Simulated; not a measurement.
System: AlAs (space group F-43m).

Calculation: plane-wave DFT, no spin polarisation; energies at scaled volumes of the given cell, shape and fractions fixed, counted from the fit's minimum, third-order Birch-Murnaghan fit. All runs: no spin polarisation.

- k mesh: 8×8×8
- occupations: Fermi–Dirac
- smearing width: 0.05 eV

Settings that differ: LDA: density cutoff 6750 eV, wave cutoff 1350 eV, potentials JTH-PAW-LDA; RPBE: density cutoff 1680 eV, wave cutoff 420 eV, potentials built-in PAW; revPBE + D3(BJ): density cutoff 1680 eV, wave cutoff 420 eV, potentials built-in PAW; BLYP + D4: density cutoff 1680 eV, wave cutoff 420 eV, potentials built-in PAW.

What does the calculation give for the energy against volume, with one curve for each functional? The cases: LDA; RPBE; revPBE + D3(BJ); BLYP + D4.

The fitted equilibrium volumes, smallest first, are LDA 22.267, revPBE + D3(BJ) 22.364, BLYP + D4 22.665, RPBE 24.033 Å³/atom. The fitted bulk moduli, smallest first, are RPBE 63.8, BLYP + D4 72.3, LDA 75.6, revPBE + D3(BJ) 76.2 GPa.

LDA:
```json
{"volume (Å³/atom)": "21.31", "energy (meV/atom)": "10.40"}
{"volume (Å³/atom)": "21.77", "energy (meV/atom)": "2.75"}
{"volume (Å³/atom)": "22.22", "energy (meV/atom)": "0.02"}
{"volume (Å³/atom)": "22.67", "energy (meV/atom)": "1.70"}
{"volume (Å³/atom)": "23.13", "energy (meV/atom)": "7.35"}
{"volume (Å³/atom)": "23.58", "energy (meV/atom)": "16.55"}
{"volume (Å³/atom)": "24.04", "energy (meV/atom)": "28.95"}
```

RPBE:
```json
{"volume (Å³/atom)": "21.31", "energy (meV/atom)": "75.39"}
{"volume (Å³/atom)": "21.77", "energy (meV/atom)": "50.45"}
{"volume (Å³/atom)": "22.22", "energy (meV/atom)": "31.14"}
{"volume (Å³/atom)": "22.67", "energy (meV/atom)": "16.89"}
{"volume (Å³/atom)": "23.13", "energy (meV/atom)": "7.24"}
{"volume (Å³/atom)": "23.58", "energy (meV/atom)": "1.74"}
{"volume (Å³/atom)": "24.04", "energy (meV/atom)": "0.00"}
```

revPBE + D3(BJ):
```json
{"volume (Å³/atom)": "21.31", "energy (meV/atom)": "12.74"}
{"volume (Å³/atom)": "21.77", "energy (meV/atom)": "3.96"}
{"volume (Å³/atom)": "22.22", "energy (meV/atom)": "0.22"}
{"volume (Å³/atom)": "22.67", "energy (meV/atom)": "1.00"}
{"volume (Å³/atom)": "23.13", "energy (meV/atom)": "5.85"}
{"volume (Å³/atom)": "23.58", "energy (meV/atom)": "14.36"}
{"volume (Å³/atom)": "24.04", "energy (meV/atom)": "26.16"}
```

BLYP + D4:
```json
{"volume (Å³/atom)": "21.31", "energy (meV/atom)": "20.26"}
{"volume (Å³/atom)": "21.77", "energy (meV/atom)": "8.61"}
{"volume (Å³/atom)": "22.22", "energy (meV/atom)": "2.03"}
{"volume (Å³/atom)": "22.67", "energy (meV/atom)": "0.00"}
{"volume (Å³/atom)": "23.13", "energy (meV/atom)": "2.07"}
{"volume (Å³/atom)": "23.58", "energy (meV/atom)": "7.80"}
{"volume (Å³/atom)": "24.04", "energy (meV/atom)": "16.84"}
```

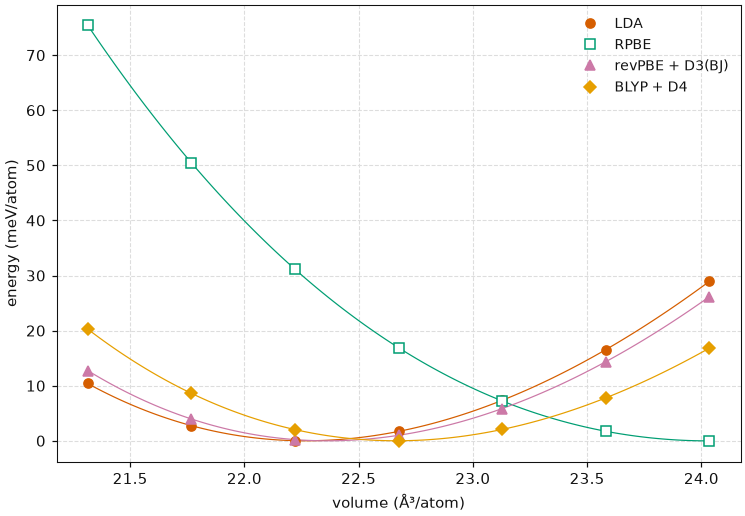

Keep in mind: the fit and the printed pressures may not fully agree, or the minimum may lie near the end of the range (RPBE); the functional was run on potentials made for another functional (RPBE, revPBE + D3(BJ), BLYP + D4).

Time and hardware: 32 timed runs behind this (inputs of 2 atoms) took 2.9 to 81 s of wall time each (median 4.5 s), on 2 threads of Intel Xeon at 2.5 GHz (Skylake/Cascade Lake). Among them: revPBE+D3(BJ) single point (7 runs), 2.9 to 3.7 s each; BLYP+D4 single point (7 runs), 3.1 to 4.5 s each; LDA single point (7 runs), 10 to 14 s each; revPBE+D3(BJ) equation of state, 23 s; RPBE equation of state, 32 s; LDA equation of state, 81 s. Each time covers all that its run computed. The hosts were shared, and the program was a development build.
